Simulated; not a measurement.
Single-point calculation, with input and output: C64O (part 3 of 3)

C64O (defect cell, 65 atoms in the cell); DFT PBE, scalar-relativistic, plane waves, PAW, spin-polarised; cutoff 420 eV, 2×2×2 k-mesh, Gaussian smearing of 0.05 eV, collinear spins. The structure derives from an entry of the Crystallography Open Database.

**Output, continued**
```
  k-point 1 ↑: bands = ["-16.5656", "-12.1455", "-12.0092", "-11.8327", "-11.7530", "-11.3731", "-11.2178", "-11.1727", "-10.9623", "-9.9769", "-9.9409", "-9.9164", "-9.7554", "-9.7289", "-9.6860", "-9.6712", "-9.4702", "-9.1862", "-9.0383", "-9.0115", "-8.7541", "-7.9359", "-7.8198", "-7.8007", "-7.6692", "-7.6500", "-7.6101", "-7.6062", "-7.3006", "-6.2379", "-6.0702", "-6.0578", "-5.8920", "-5.4389", "-5.3293", "-5.1964", "-5.1861", "-5.0263", "-4.9235", "-4.8915",
      "-4.8066", "-4.7580", "-4.7333", "-4.7184", "-4.6713", "-3.6595", "-3.5915", "-3.4369", "-3.4252", "-2.7578", "-2.7286", "-2.4904", "-2.4787", "-2.1184", "-2.0373", "-1.9348", "-1.8713", "-1.7361", "-1.7318", "-1.7167", "-1.7141", "-0.9477", "-0.7640", "-0.5818", "-0.5374", "-0.4082", "-0.2705", "-0.1733", "-0.1602", "-0.1546", "-0.1448", "0.0203", "0.0490", "0.3208", "0.4534", "0.4557", "0.5162", "0.5871", "0.6131", "0.6146",
      "0.6187", "0.6571", "0.7615", "0.9320", "0.9855", "1.0302", "1.0758", "1.0805", "1.0886", "1.1323", "1.2190", "1.2215", "1.3272", "1.4073", "1.6915", "1.8610", "1.9476", "2.0070", "2.1324", "2.1423", "2.2023", "2.3887", "2.5668", "2.7824", "2.8520", "2.8652", "2.8985", "2.9508", "2.9633", "3.1152", "3.1887", "3.3719", "3.4107", "3.4580", "3.5413", "3.5669", "3.5752", "3.6936", "4.1300", "4.2362",
      "4.2876", "4.6014", "4.6532", "4.9477", "5.0370", "5.2156", "5.5627", "5.6773", "5.9763", "6.3759", "6.4752", "7.9116", "8.2729", "8.4006", "8.6094", "8.7048", "9.2115", "9.2830", "9.4984", "9.5900", "9.7859", "9.9050", "10.0839", "10.7644", "11.0003", "11.1835", "11.4642", "11.8096", "12.1579", "12.2039", "12.2150", "12.4514", "12.4685", "12.5281", "12.7255", "12.8559", "13.0644", "14.1594", "14.4965", "14.5473",
      "14.7802", "14.8047", "14.9349", "15.0034", "15.0240", "15.1106", "15.4321", "15.4672", "15.4883", "15.6443", "15.7600", "15.7938", "15.8150", "15.8441", "15.9124", "16.0925", "16.1058", "16.1672", "16.1786", "16.2217", "16.2790", "16.3496", "16.3862", "16.4128", "16.4457", "16.4885", "16.5482", "16.5679", "16.6069", "16.6489", "16.6613", "16.7044", "16.8205", "16.8371", "16.8576", "16.8821", "16.9126"]
  k-point 2 ↑: bands = ["-16.5656", "-12.1451", "-12.0096", "-11.8324", "-11.7535", "-11.3736", "-11.2173", "-11.1731", "-10.9613", "-9.9769", "-9.9409", "-9.9170", "-9.7552", "-9.7292", "-9.6858", "-9.6716", "-9.4703", "-9.1863", "-9.0385", "-9.0113", "-8.7537", "-7.9361", "-7.8194", "-7.8004", "-7.6693", "-7.6501", "-7.6098", "-7.6062", "-7.3009", "-6.2386", "-6.0711", "-6.0573", "-5.8915", "-5.4385", "-5.3289", "-5.1960", "-5.1863", "-5.0264", "-4.9236", "-4.8917",
      "-4.8067", "-4.7577", "-4.7332", "-4.7186", "-4.6717", "-3.6595", "-3.5911", "-3.4367", "-3.4250", "-2.7580", "-2.7289", "-2.4905", "-2.4788", "-2.1184", "-2.0363", "-1.9350", "-1.8721", "-1.7352", "-1.7322", "-1.7168", "-1.7147", "-0.9476", "-0.7638", "-0.5819", "-0.5375", "-0.4081", "-0.2703", "-0.1730", "-0.1603", "-0.1544", "-0.1448", "0.0199", "0.0487", "0.3214", "0.4532", "0.4551", "0.5165", "0.5873", "0.6126", "0.6153",
      "0.6187", "0.6572", "0.7618", "0.9318", "0.9856", "1.0295", "1.0746", "1.0808", "1.0890", "1.1317", "1.2187", "1.2213", "1.3275", "1.4072", "1.6920", "1.8614", "1.9477", "2.0072", "2.1321", "2.1433", "2.2024", "2.3882", "2.5671", "2.7823", "2.8522", "2.8652", "2.8989", "2.9507", "2.9631", "3.1149", "3.1891", "3.3718", "3.4104", "3.4578", "3.5415", "3.5668", "3.5747", "3.6934", "4.1302", "4.2360",
      "4.2877", "4.6017", "4.6533", "4.9481", "5.0365", "5.2159", "5.5625", "5.6779", "5.9770", "6.3745", "6.4742", "7.9122", "8.2735", "8.4001", "8.6102", "8.7048", "9.2118", "9.2828", "9.4983", "9.5895", "9.7857", "9.9047", "10.0837", "10.7646", "11.0007", "11.1835", "11.4642", "11.8099", "12.1574", "12.2040", "12.2152", "12.4521", "12.4683", "12.5279", "12.7257", "12.8556", "13.0640", "14.1599", "14.4964", "14.5472",
      "14.7802", "14.8046", "14.9350", "15.0032", "15.0236", "15.1105", "15.4326", "15.4666", "15.4876", "15.6444", "15.7596", "15.7933", "15.8147", "15.8441", "15.9128", "16.0923", "16.1049", "16.1676", "16.1781", "16.2224", "16.2785", "16.3503", "16.3875", "16.4138", "16.4451", "16.4884", "16.5487", "16.5669", "16.6071", "16.6482", "16.6619", "16.7046", "16.8209", "16.8370", "16.8580", "16.8819", "16.9127"]
  k-point 7 ↓: bands = ["-16.5655", "-12.3525", "-12.2299", "-11.1114", "-11.0486", "-11.0222", "-11.0145", "-11.0017", "-10.8318", "-10.7834", "-10.7696", "-10.7624", "-10.7371", "-10.7293", "-10.0109", "-8.2725", "-8.2191", "-8.1700", "-8.1282", "-8.1129", "-8.0017", "-7.9859", "-7.9698", "-7.9606", "-7.9585", "-7.9367", "-7.6190", "-7.1983", "-7.1875", "-7.0208", "-7.0123", "-7.0017", "-6.6458", "-6.2191", "-6.1587", "-6.0172", "-5.9957", "-5.9818", "-5.8304", "-3.6617",
      "-3.4340", "-3.4214", "-3.4081", "-3.3904", "-3.3817", "-3.2603", "-3.2525", "-3.2474", "-3.2457", "-3.2412", "-3.2402", "-2.1129", "-2.0894", "-1.8938", "-1.8790", "-1.8678", "-1.7958", "-1.7104", "-1.7094", "-1.7079", "-1.7053", "-1.6925", "-1.6888", "-0.9077", "-0.8642", "-0.5763", "-0.3802", "-0.3392", "-0.3196", "-0.2396", "-0.2211", "-0.1419", "-0.1324", "-0.1264", "-0.1229", "-0.1218", "-0.1123", "0.2364", "0.4605", "0.4663",
      "0.5157", "0.5944", "0.6335", "0.6979", "0.7895", "0.8527", "0.8586", "0.8613", "1.1432", "1.2669", "1.4697", "1.8233", "1.9416", "2.0515", "2.0516", "2.0819", "2.1130", "2.1304", "2.1357", "2.1930", "2.2264", "2.2329", "2.2425", "2.2471", "2.2500", "2.2545", "2.2876", "2.4378", "3.6011", "3.7360", "3.8919", "4.0944", "4.1220", "4.1782", "4.2185", "4.2683", "4.2774", "4.3006", "4.3318", "4.4513",
      "4.4902", "4.6143", "4.8656", "4.8739", "4.9393", "4.9631", "5.0321", "5.0489", "5.0840", "5.4597", "5.9034", "8.0475", "8.8907", "8.9361", "9.0250", "9.3695", "9.4761", "9.5266", "9.8677", "9.8918", "9.9149", "9.9925", "10.1053", "10.1212", "10.1754", "10.2418", "10.2876", "10.3581", "11.0315", "12.8890", "13.3522", "13.5146", "13.8788", "13.9235", "13.9923", "13.9955", "14.2244", "14.2557", "14.3158", "14.3862",
      "14.4095", "14.4464", "14.5287", "14.5591", "14.6071", "14.6755", "14.7417", "14.7543", "14.7872", "14.8252", "14.8378", "14.8589", "14.8637", "14.9875", "15.0018", "15.1849", "15.1893", "15.2063", "15.3652", "15.3788", "15.4723", "15.5550", "15.5561", "15.5726", "15.6155", "15.6210", "15.6555", "15.6843", "15.7435", "15.7485", "15.7738", "16.3245", "17.1165", "17.2620", "17.2778", "17.4617", "17.7630"]
--- Löwdin populations: 65 sites ---
  site symbol       q [e]    m [muB]
     0      C      3.9567    -0.0000
     1      C      3.9576    -0.0000
     2      C      3.9607    -0.0000
     3      C      3.9613    -0.0000
     4      C      3.9708    -0.0000
     5      C      3.9684    -0.0000
     6      C      3.9507    -0.0000
     7      C      3.9721    -0.0000
     8      C      3.9607    -0.0000
     9      C      3.9601    -0.0000
    10      C      3.9658    -0.0000
    11      C      3.9651    -0.0000
    12      C      3.9699    -0.0000
    13      C      3.9700    -0.0000
    14      C      3.9701    -0.0000
    15      C      3.9683    -0.0000
    16      C      3.9701    -0.0000
    17      C      3.9699    -0.0000
    18      C      3.9697    -0.0000
    19      C      3.9708    -0.0000
    20      C      3.9613    -0.0000
    21      C      3.9572    -0.0000
    22      C      3.9651    -0.0000
    23      C      3.7720    -0.0000
    24      C      3.9697    -0.0000
    25      C      3.9701    -0.0000
    26      C      3.9699    -0.0000
    27      C      3.9506    -0.0000
    28      C      3.9576    -0.0000
    29      C      3.9604    -0.0000
    30      C      3.9601    -0.0000
    31      C      3.9572    -0.0000
    32      C      3.9738     0.0000
    33      C      3.9665     0.0000
    34      C      3.9652     0.0000
    35      C      3.9692     0.0000
    36      C      3.9637     0.0000
    37      C      3.9618     0.0000
    38      C      3.9644     0.0000
    39      C      3.9679     0.0000
    40      C      3.9652     0.0000
    41      C      3.9695     0.0000
    42      C      3.7756     0.0000
    43      C      3.9790     0.0000
    44      C      3.9630     0.0000
    45      C      3.9630     0.0000
    46      C      3.9587     0.0000
    47      C      3.9618     0.0000
    48      C      3.9628     0.0000
    49      C      3.9630     0.0000
    50      C      3.9632     0.0000
    51      C      3.9636     0.0000
    52      C      3.9692     0.0000
    53      C      3.9686     0.0000
    54      C      3.9791     0.0000
    55      C      3.9794     0.0000
    56      C      3.9631     0.0000
    57      C      3.9587     0.0000
    58      C      3.9439     0.0000
    59      C      3.9644     0.0000
    60      C      3.9665     0.0000
    61      C      3.9670     0.0000
    62      C      3.9695     0.0000
    63      C      3.9686     0.0000
    64      O      6.3278    -0.0000
  spilling = 0.008754 (of n_electrons = 262.000000)
--- Bader charges: 65 sites ---
  site symbol  charge [e]  shift [e]    m [muB]
     0      C      0.0014     0.0007     0.0000
     1      C      0.0014     0.0006     0.0000
     2      C      0.0062     0.0002     0.0000
     3      C      0.0024     0.0004     0.0000
     4      C     -0.0020     0.0003     0.0000
     5      C      0.0002     0.0002     0.0000
     6      C      0.0246     0.0007     0.0000
     7      C     -0.0023     0.0005     0.0000
     8      C      0.0063     0.0002     0.0000
     9      C      0.0006     0.0005     0.0000
    10      C     -0.0029     0.0004     0.0000
    11      C      0.0091     0.0007     0.0000
    12      C     -0.0007     0.0003     0.0000
    13      C     -0.0001     0.0004     0.0000
    14      C     -0.0008     0.0003     0.0000
    15      C      0.0003     0.0003     0.0000
    16      C     -0.0022     0.0002     0.0000
    17      C     -0.0008     0.0003     0.0000
    18      C      0.0012     0.0004     0.0000
    19      C     -0.0020     0.0003     0.0000
    20      C      0.0024     0.0004     0.0000
    21      C      0.0024     0.0005     0.0000
    22      C      0.0091     0.0007     0.0000
    23      C      0.3520     0.0039     0.0000
    24      C      0.0012     0.0004     0.0000
    25      C     -0.0006     0.0004     0.0000
    26      C      0.0017     0.0003     0.0000
    27      C      0.0245     0.0007     0.0000
    28      C      0.0012     0.0006     0.0000
    29      C     -0.0004     0.0006     0.0000
    30      C      0.0005     0.0005     0.0000
    31      C      0.0024     0.0005     0.0000
    32      C      0.0028     0.0011     0.0000
    33      C      0.0041     0.0006     0.0000
    34      C      0.0051     0.0005     0.0000
    35      C      0.0028     0.0006     0.0000
    36      C     -0.0015     0.0003     0.0000
    37      C      0.0002     0.0003     0.0000
    38      C     -0.0054     0.0006     0.0000
    39      C     -0.0058     0.0003     0.0000
    40      C      0.0051     0.0006     0.0000
    41      C      0.0071     0.0009     0.0000
    42      C      0.3473     0.0030     0.0000
    43      C      0.0121     0.0025     0.0000
    44      C     -0.0020     0.0004     0.0000
    45      C     -0.0035     0.0005     0.0000
    46      C      0.0068     0.0002     0.0000
    47      C      0.0002     0.0003     0.0000
    48      C     -0.0025     0.0005     0.0000
    49      C     -0.0020     0.0004     0.0000
    50      C     -0.0019     0.0004     0.0000
    51      C     -0.0014     0.0003     0.0000
    52      C      0.0027     0.0006     0.0000
    53      C      0.0096     0.0010     0.0000
    54      C      0.0121     0.0025     0.0000
    55      C     -0.0014     0.0011     0.0000
    56      C     -0.0019     0.0004     0.0000
    57      C      0.0068     0.0002     0.0000
    58      C      0.0250     0.0003     0.0000
    59      C     -0.0053     0.0006     0.0000
    60      C      0.0041     0.0006     0.0000
    61      C      0.0047     0.0006     0.0000
    62      C      0.0072     0.0009     0.0000
    63      C      0.0095     0.0010     0.0000
    64      O     -0.8769     0.0034     0.0000
  estimated error of the sums over rays = 4.2e-4 e
```

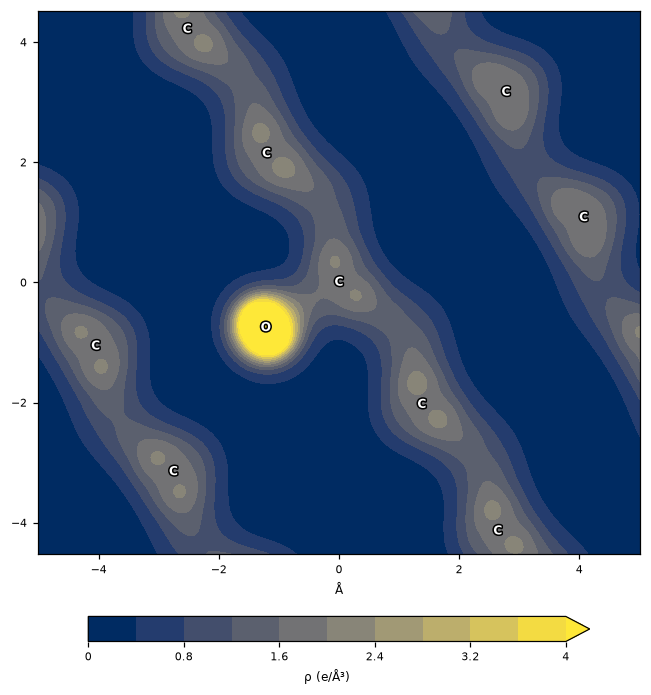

*Valence pseudo-density on the (100) plane of the calculation cell.*

The section cuts through C and O sites. C–O (1.44 Å): ρ is about 1.9 e/Å³ halfway. Away from the nuclei the density in this plane falls to 0.02 e/Å³ at its lowest. In a PAW calculation such maps are meaningful between the atoms, not at the nuclei.

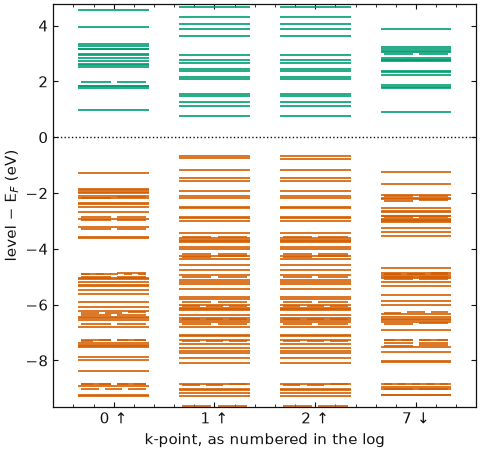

*Kohn–Sham levels near the Fermi level (dotted) at the few k-points that the log prints; levels within 0.02 eV of each other stand side by side.*

Among these points the highest filled and lowest empty levels are 1.44 eV apart; the gap on the full mesh, 0.45 eV, has an edge at a point that isn't printed.

Cost: the run behind this (65 atoms in its input) needed 3.1 min of wall time on 4 threads of AMD EPYC 9R45 (Zen 5), with a peak memory of 3.2 GiB. Launch command: `dft run input.yaml --threads 4 --pin off --max-ram 10240MiB --backend cpu --events-out ev --progress --plain --runs-dir out`. The host was shared with other jobs. The program was a development build.
